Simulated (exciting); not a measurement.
System: Si, space group I4_1/amd (No. 141), 2 atoms in the primitive cell.

```cif
data_structure
_symmetry_space_group_name_H-M 'P 1'
_symmetry_Int_Tables_number 1
_cell_length_a 3.6075
_cell_length_b 3.6075
_cell_length_c 3.6075
_cell_angle_alpha 97.803
_cell_angle_beta 97.803
_cell_angle_gamma 136.757
_cell_volume 29.90
loop_
_atom_site_label
_atom_site_type_symbol
_atom_site_fract_x
_atom_site_fract_y
_atom_site_fract_z
_atom_site_occupancy
Si1 Si 0.50000 0.50000 0.00000 1
Si2 Si 0.25000 0.75000 0.50000 1
```

Computed with exciting sodium: LDA, all-electron LAPW+lo, shipped species files, valence relativity iora*, no spin polarisation, no spin-orbit coupling, 11×11×11 k mesh, Gaussian smearing of 0.1 eV.

What does the calculation give for the electronic structure? The path is Γ–X–M–Γ–Z–P–N–Z1–M|X–P.

A metal: 3 bands cross the Fermi level along this path. Bands cross the Fermi level on Γ–X, X–M, M–Γ, Γ–Z, Z–P, P–N, Z1–M and X–P, and not on N–Z1. At P the nearest levels lie 5.18 eV below and 4.20 eV above the Fermi level.

This isn't the form of Si at room conditions, which is diamond. Bands are joined in order of energy, so crossings between the computed points show as kinks or gaps. In reduced coordinates of the cell that was run, X is (0, 0, 0.5), M is (−0.5, 0.5, 0.5), Z is (0.329, 0.329, −0.329), P is (0.25, 0.25, 0.25), N is (0, 0.5, 0) and Z1 is (−0.329, 0.671, 0.329).

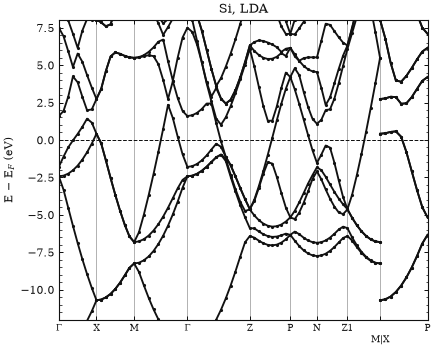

Band structure. Energies are counted from the Fermi level.

Cost: the LDA band structure behind this (2 atoms in its input) needed 64 s (wall time) on one thread of Arm Neoverse V2. Launch command: `OMP_NUM_THREADS=1 exciting_smp`. The host was shared, so the time is rough.
